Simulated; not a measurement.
```
W S
1.0
    12.63887    0.00000    0.00000
    -6.31943  -10.94558    0.00000
     0.00000    0.00000  -16.93947
W S
15 32
Direct
  0.16794 0.58745 0.00000
  0.91255 0.33206 0.00000
  0.41646 0.58292 0.00000
  0.16616 0.33384 0.00000
  0.91708 0.08354 0.00000
  0.66951 0.58745 0.00000
  0.41768 0.33384 0.00000
  0.16616 0.08232 0.00000
  0.91255 0.83049 0.00000
  0.66951 0.33206 0.00000
  0.41646 0.08354 0.00000
  0.16794 0.83049 0.00000
  0.66608 0.08216 0.00000
  0.41784 0.83392 0.00000
  0.66608 0.83392 0.00000
  0.08694 0.66847 0.09282
  0.33499 0.66736 0.09296
  0.08180 0.41820 0.09210
  0.58237 0.66736 0.09296
  0.33323 0.41645 0.09309
  0.08355 0.16677 0.09309
  0.83153 0.66847 0.09282
  0.58640 0.41820 0.09210
  0.33323 0.16677 0.09309
  0.08180 0.91360 0.09210
  0.83153 0.41306 0.09282
  0.58237 0.16501 0.09296
  0.33499 0.91763 0.09296
  0.83264 0.16501 0.09296
  0.58333 0.91667 0.09356
  0.83264 0.91763 0.09296
  0.08694 0.66847 0.90718
  0.33499 0.66736 0.90704
  0.08180 0.41820 0.90790
  0.58237 0.66736 0.90704
  0.33323 0.41645 0.90691
  0.08355 0.16677 0.90691
  0.83153 0.66847 0.90718
  0.58640 0.41820 0.90790
  0.33323 0.16677 0.90691
  0.08180 0.91360 0.90790
  0.83153 0.41306 0.90718
  0.58237 0.16501 0.90704
  0.33499 0.91763 0.90704
  0.83264 0.16501 0.90704
  0.58333 0.91667 0.90644
  0.83264 0.91763 0.90704
```

The program warned that a starting moment wasn't kept; spin-polarised, but the moments vanished.

Computed with an electronic-structure code, DFT PBE+D3(BJ), scalar-relativistic, plane waves, PAW.

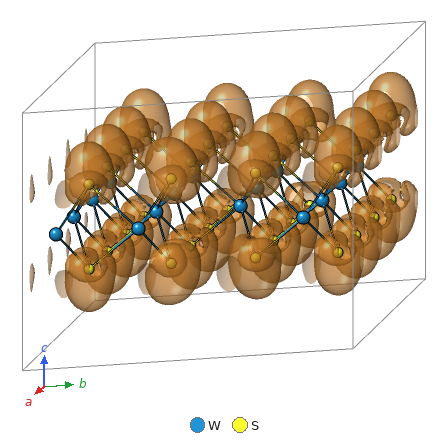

W₁₅S₃₂ (cell with a defect). Isosurface of the electron localisation function at 0.8 (orange), seen slightly off an axis. Only the valence region is drawn (cores and ρ < 0.01 e/Å³ removed). Sticks mark near contacts.

> What do the ELF domains correspond to?

The surface consists of 32 regions wrapped around S (the valence shell of each), counted in one cell of 47 atoms. Counts are for one cell; the picture repeats the cell along the surface. Along the contacts the grid gives the following. W–S (2.37 Å): the ELF peaks at about 0.85 in the valence shell of S, 0.8 Å from its nucleus, and is about 0.50 at the midpoint. W–S (2.41 Å): the ELF peaks at about 0.85 in the valence shell of S, 0.8 Å from its nucleus, and is about 0.50 at the midpoint.

> Does the calculation make it a metal, or give it a gap?

It is gapped, with a Kohn–Sham gap of 0.35 eV on the k-point mesh (the band edges may lie off the mesh, which would make the gap smaller).
